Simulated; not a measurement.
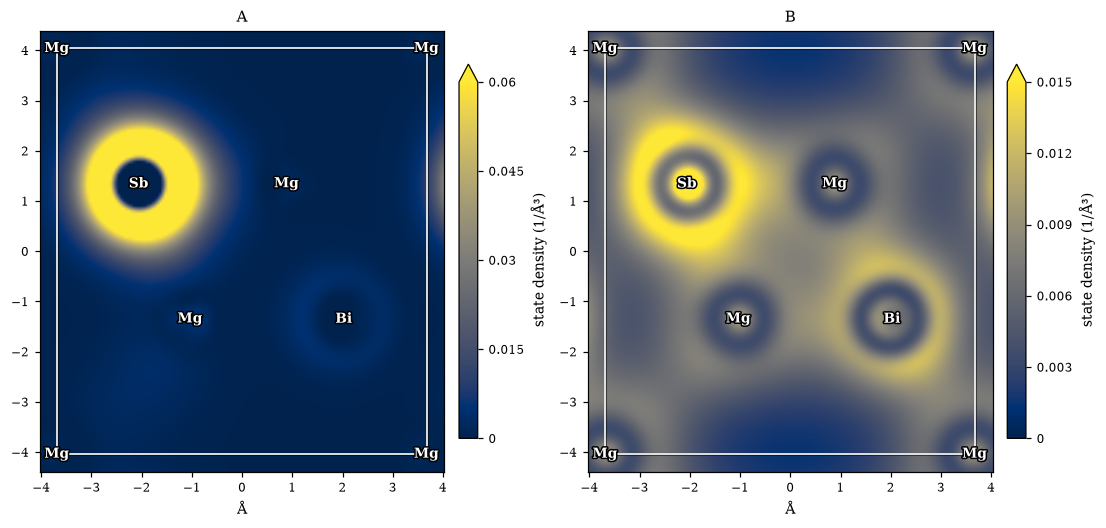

Mg$_{3}$BiSb: densities of the states in two energy windows, on the (110) plane of the conventional cell.

Space group P3m1. No gap opens at this level; semilocal functionals can close small gaps. Spin-orbit coupling, left out here, splits and shifts the levels of such heavy elements, by tenths of an eV up to several eV. The cell comes from a database of computed structures, not from a measurement.

Theory: DFT PBEsol, scalar-relativistic, plane waves, PAW.

In a PAW calculation such maps are meaningful between the atoms, not at the nuclei.

Question: The windows, about the Fermi level, are −9.7 to −8.8 eV and −4.8 to −3.2 eV. Which panel shows which?

Answer: Panel A: −9.7 to −8.8 eV, a separate group of bands, mainly Sb 5s (80 %) and Mg 3s (15 %).
Panel B: −4.8 to −3.2 eV, the lower third of the occupied valence band, mainly Sb 5p (35 %), Bi 6p (30 %) and Mg 3s (25 %).
The characters are Löwdin shares on a minimal set of atomic orbitals.

Of two timed runs behind this (inputs of 5 atoms), the shorter took 17 s of wall time and the longer 48 s, on 2 threads of AMD EPYC 7R43 (Zen 3). The hosts were shared, so the times are rough. The program was a development build.
